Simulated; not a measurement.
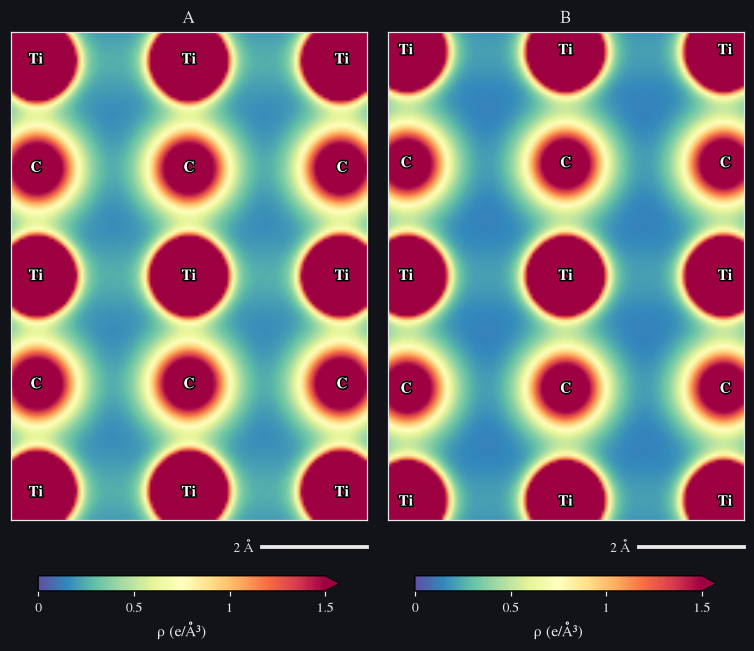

TiC. The valence charge density (pseudo) of two cells that differ in size, on the (11̄0) plane of each (indices in the axes of the calculation cell), at one length scale and on one colour scale: B has 10.0 Å³ an atom and A 8.8.

Space group Fm-3m; a cell that goes back to a database of computed crystals (as listed there, or changed since), not necessarily the ambient phase; computed without spin polarisation.

These are results of DFT PBEsol, scalar-relativistic, plane waves, PAW, not measurements.

In a PAW calculation such maps are meaningful between the atoms, not at the nuclei.

The larger cell:

```
Ti C
1.0
     0.00000    2.15211    2.15211
     2.15211    0.00000    2.15211
     2.15211    2.15211    0.00000
Ti C
1 1
Direct
  0.00000 0.00000 0.00000
  0.50000 0.50000 0.50000
```

The smaller cell: a = 2.918 Å, b = 2.918 Å, c = 2.918 Å, α = 60.00°, β = 60.00°, γ = 60.00°.

What does the compression do to the bonding and the properties?

From the larger cell to the smaller, the shortest Ti–C contact goes from 2.15 to 2.06 Å, and the density at its midpoint from 0.53 to 0.62 e/Å³; the pressure goes from −2.0 to 40 GPa.

Timing: of two timed runs behind this (inputs of 2 atoms), the shorter took 9 s of wall time and the longer 12 s, on one thread of Intel Xeon Platinum 8259CL (Skylake/Cascade Lake). Launch command: `dft run input.yaml --threads 1 --pin off --max-ram 2560MiB --backend cpu --events-out ev --progress --plain --runs-dir out`. The hosts were shared, and the program was a development build.
